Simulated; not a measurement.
The structure in question:

```
Cd S
1.0
     6.28020    0.00000    0.00000
     0.00000    6.28020    0.00000
     0.00000    0.00000    6.28020
Cd S
4 8
Cartesian
  3.1401 3.1401 0.0000
  3.1401 0.0000 3.1401
  0.0000 3.1401 3.1401
  0.0000 0.0000 0.0000
  0.6009 5.6793 2.5392
  5.6793 2.5392 0.6009
  2.5392 0.6009 5.6793
  3.7410 3.7410 3.7410
  5.6793 0.6009 3.7410
  0.6009 3.7410 5.6793
  3.7410 5.6793 0.6009
  2.5392 2.5392 2.5392
```

**Give a crystallographic description of this input.**

The solid is CdS2. Space group Pa-3 (No. 205), lattice primitive cubic. In terms of structure types, this is pyrite. The cell comprises 4 formula units: 4 Cd, 8 S. The coordination shell of Cd holds six S in an octahedral arrangement at 2.68 Å. The coordination shell of S holds three Cd and one S in a distorted tetrahedral arrangement (2.68 Å to Cd, 2.08 Å to S). The bonds build a three-dimensional framework.

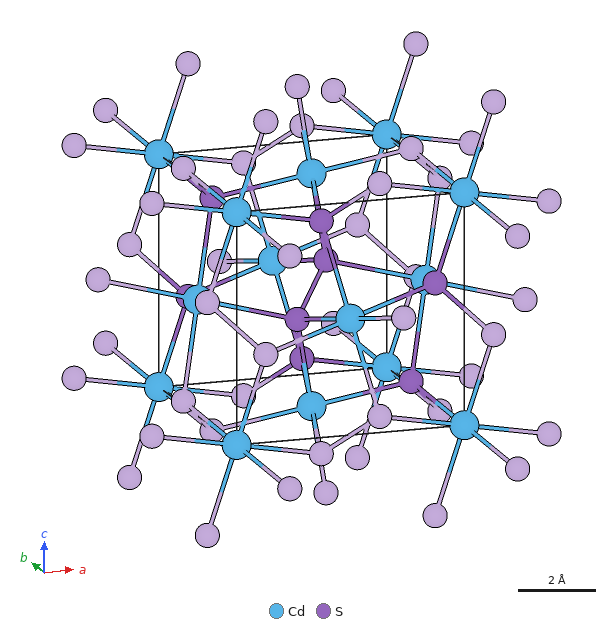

The figure gives a ball-and-stick picture of the atoms, viewed slightly off an axis. The parallelepiped is the conventional unit cell. Every bond is drawn to its end, so some atoms lie outside the box, in fainter colours.

Origin of the cell: a structure listed in the Materials Project. A relaxation with DFT, PBEsol, plane waves, PAW gave the geometry drawn.

Cost: the PBEsol relaxation behind this (12 atoms in its input) needed 11 s of wall time on 4 threads of Intel Xeon 6975P-C (Granite Rapids), with a peak memory of 0.88 GiB. Launch command: `dft run input.yaml --threads 4 --pin off --max-ram 4608MiB --backend cpu --events-out ev --progress --plain --runs-dir out`. The host was shared with other jobs. The program was a development build.
